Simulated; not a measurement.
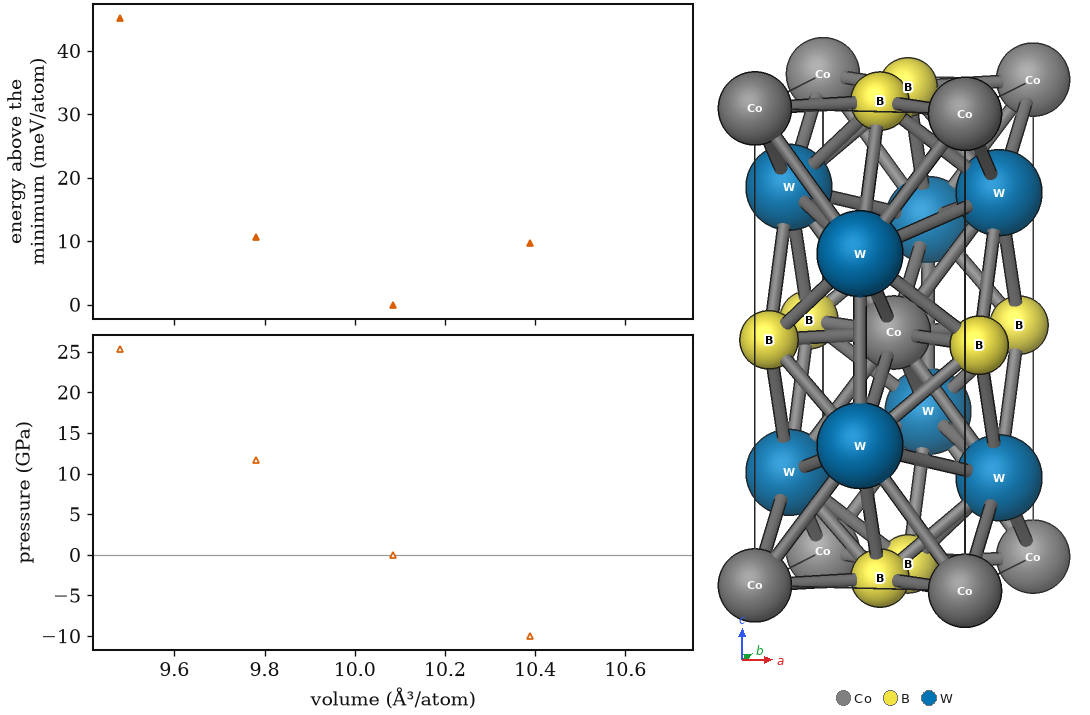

The picture above shows the energy above the minimum and pressure against volume for CoB₂W₂, space group Immm (No. 71). The conventional cell is drawn beside the plot.

Cell as given: a = 4.476 Å, b = 4.476 Å, c = 4.476 Å, α = 138.63°, β = 119.26°, γ = 76.16°; 5 atoms.

Method: third-order Birch-Murnaghan fit to density functional energies at scaled volumes of the given relaxed cell, shape and atoms relaxed at each volume (as far as symmetry leaves them free); energies count from the fitted minimum; plane waves with PAW datasets, Γ-centred k mesh. Level: PBEsol, no spin polarisation.

- wave cutoff: 420 eV
- k mesh: 14×14×14
- occupations: Gaussian
- smearing width: 0.1 eV

The point at volume 10.690 Å³/atom is left out of the plot. What does the calculation give there?

```tsv
volume (Å³/atom)	energy above the minimum (meV/atom)	pressure (GPa)
10.690	36.7	-18.39
```

Limits of the calculation: no spin polarisation, a magnetic state may lie lower.

Wall times with 5 atoms in the input, where recorded: PBEsol cell relaxation, 2.9 min; PBEsol fixed-volume relaxation (4 runs), 3.1 to 3.5 min each. They ran on one thread of Arm Neoverse V1. Each time covers all that its run computed. The hosts were shared, so the times are rough. The program was a development build.
